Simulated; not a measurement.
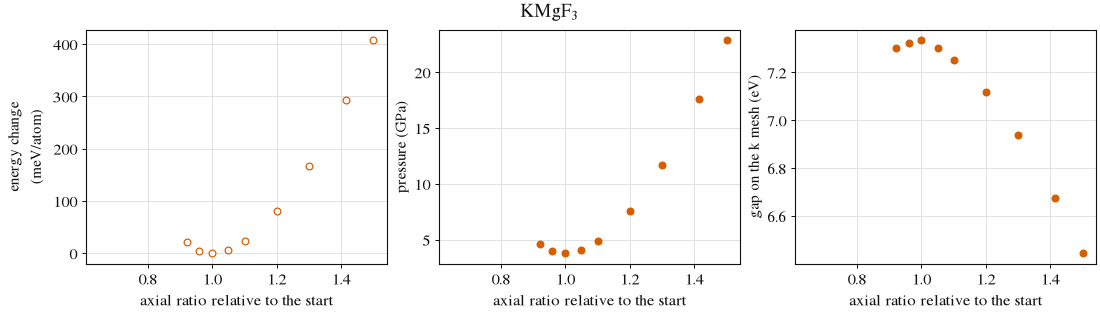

Plotted: energy change, pressure and gap on the k mesh against relative axial ratio for KMgF₃, space group Pm-3m (No. 221).

Structure:
```yaml
crystal:
  lattice:
    - [3.98590, 0.00000, 0.00000]
    - [0.00000, 3.98590, 0.00000]
    - [0.00000, 0.00000, 3.98590]
  atoms:
    - { symbol: K, position: [0.50000, 0.50000, 0.50000] }
    - { symbol: Mg, position: [0.00000, 0.00000, 0.00000] }
    - { symbol: F, position: [0.50000, 0.00000, 0.00000] }
    - { symbol: F, position: [0.00000, 0.50000, 0.00000] }
    - { symbol: F, position: [0.00000, 0.00000, 0.50000] }
```

Calculation: deformation of a crystal at fixed volume, lengths along the axis scaled against those across it, fractional coordinates fixed, by plane-wave density functional theory with PAW datasets, free energies less that of the undisturbed cell, pressure positive in compression; scalar-relativistic. Level: PBE, no spin polarisation.

- wave cutoff: 420 eV
- k mesh: 6×6×6
- occupations: Gaussian
- smearing width: 0.05 eV
- k shift: (0, 0, 0) (mesh steps)
- start: as given
- path: tetragonal
- axis direction: (0, 0, 1) (Cartesian unit vector)

The points at relative axial ratio 0.650, 0.707, 0.780 and 0.850 are left out of the plot. What values does the calculation give there?

```tsv
axial ratio relative to the start	energy change (meV/atom)	pressure (GPa)	gap on the k mesh (eV)
0.650	941	32.9	6.362
0.707	527	21.3	6.847
0.780	231	12.1	7.216
0.850	87	7.2	7.264
```

Note: reference crystal is not relaxed.

Time and hardware: 13 of the runs behind this (PBE single point; inputs of 5 atoms) took 2.1 to 3 s of wall time each (median 2.7 s), on one thread of Arm Neoverse V2 (where recorded). Some hosts were shared with other jobs. The program was a development build.
